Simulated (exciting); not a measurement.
# A series of single points on Nb

System: Nb (1 atom in the cell).
Method: Kohn-Sham DFT of a periodic cell, PBE, all-electron LAPW+lo, shipped species files, no spin polarisation (exciting sodium).

The 7 runs differ only in the geometry, by an even scaling of the cell at fixed fractional positions. The structure derives from an entry of the Crystallography Open Database.

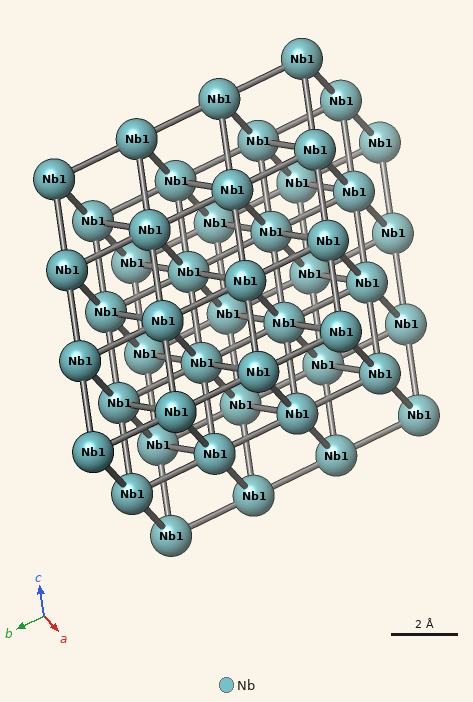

Figure 1. The structure of run 4 (ball-and-stick view of the cell of the calculation, repeated 2 × 3 × 3, seen at an oblique angle; atoms are numbered from 1 in the order of the input).

## Input of run 4
```
<input>
  <title>Nb</title>
  <structure speciespath="./" tshift="false">
    <crystal scale="1">
      <basevect>-3.144409785071 3.144409785071 3.144409785071</basevect>
      <basevect>3.144409785071 -3.144409785071 3.144409785071</basevect>
      <basevect>3.144409785071 3.144409785071 -3.144409785071</basevect>
    </crystal>
    <species speciesfile="Nb.xml" rmt="2.3">
      <atom coord="0.000000000000 0.000000000000 0.000000000000"/>
    </species>
  </structure>
  <groundstate do="fromscratch" ngridk="11 11 11" rgkmax="9" gmaxvr="14" lmaxapw="10" lmaxmat="10" lmaxvr="8" xctype="GGA_PBE" stype="Fermi Dirac" swidth="0.00183747" nempty="12" ValenceRelativity="iora*" epsengy="1e-05" epspot="1e-05" maxscl="60" tforce="true" outputlevel="normal"/>
</input>
```

Command:
```bash
OMP_NUM_THREADS=1 exciting_smp
```

Run 5 has the same physical settings and fractional positions; its lattice vectors (Å) are:
```
  -1.674970    1.674970    1.674970
   1.674970   -1.674970    1.674970
   1.674970    1.674970   -1.674970
```

## Results, with one run withheld

| run | volume per atom (Å³) | free energy per atom, from the lowest run given (meV) |
| --- | --- | --- |
| 1 | 17.322 | 24.69 |
| 2 | 17.691 | 7.76 |
| 3 | 18.060 | 0.00 |
| 4 | 18.428 | 0.43 |
| 5 | 18.797 | ? |
| 6 | 19.165 | 23.72 |
| 7 | 19.534 | 45.23 |

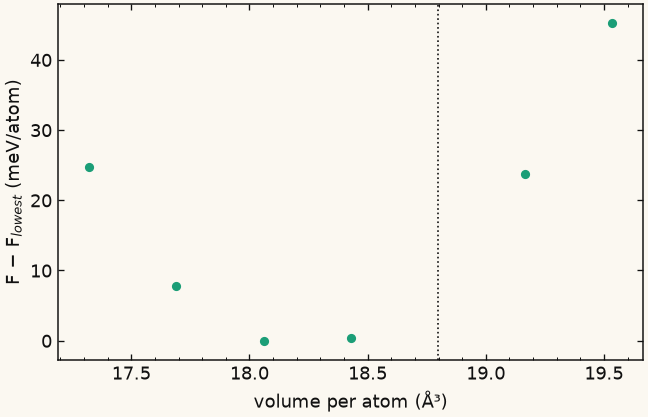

Figure 2. Free energy per atom of the runs given; the dotted line marks run 5.

What should run 5 give?

A cubic polynomial in V^(−2/3) (the Birch–Murnaghan form), fitted to the 6 runs given, misses them by at most 0.04 meV per atom. With x = V^(−2/3) − 0.14380 Å⁻², it reads F = −0.37952 − 1326.1 x + 1.0593e+06 x² − 2.4717e+06 x³ (meV per atom). At run 5 it gives 8.61 meV per atom, and the run itself gives 8.52. The fit has its minimum at 18.219 Å³ per atom, where V d²F/dV² gives 172 GPa: the bulk modulus at this level, since symmetry fixes the shape and the positions.

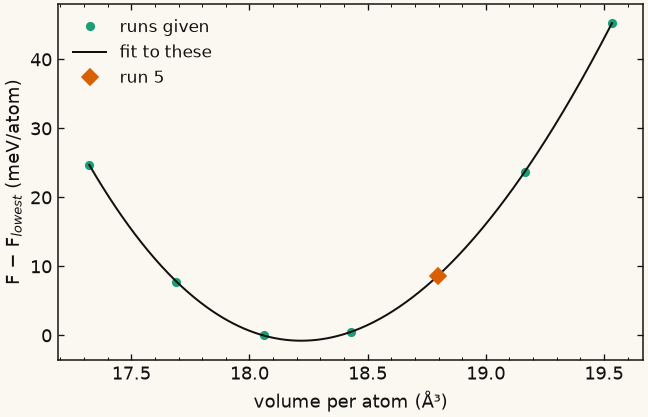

Figure 3. The fit and the withheld run.

## Some lines of the output (run 5)
```
[...]
 Absolute change in total energy   (target) :  0.199505E-03  ( 0.100000E-04)
 Total energy                               :     -3820.47312848
 Fermi energy                               :         0.42375329
 DOS at Fermi energy (states/Ha/cell)       :        47.14774116
 Absolute change in total energy   (target) :  0.122423E-04  ( 0.100000E-04)
 Total energy                               :     -3820.47312185
 Fermi energy                               :         0.42375328
 DOS at Fermi energy (states/Ha/cell)       :        47.14778465
 Absolute change in total energy   (target) :  0.663747E-05  ( 0.100000E-04)
 Total energy                               :     -3820.47312238
 DOS at Fermi energy (states/Ha/cell)       :        47.14779030
 Absolute change in total energy   (target) :  0.536342E-06  ( 0.100000E-04)
 Total energy                               :     -3820.47312279
 DOS at Fermi energy (states/Ha/cell)       :        47.14779532
```

Wall-clock times: PBE equation of state (6 runs), 19 to 23 s each; PBE single point, 22 s. They ran on one thread of Arm Neoverse V1. This isn't a like-for-like benchmark. The hosts were shared, so the times are rough.
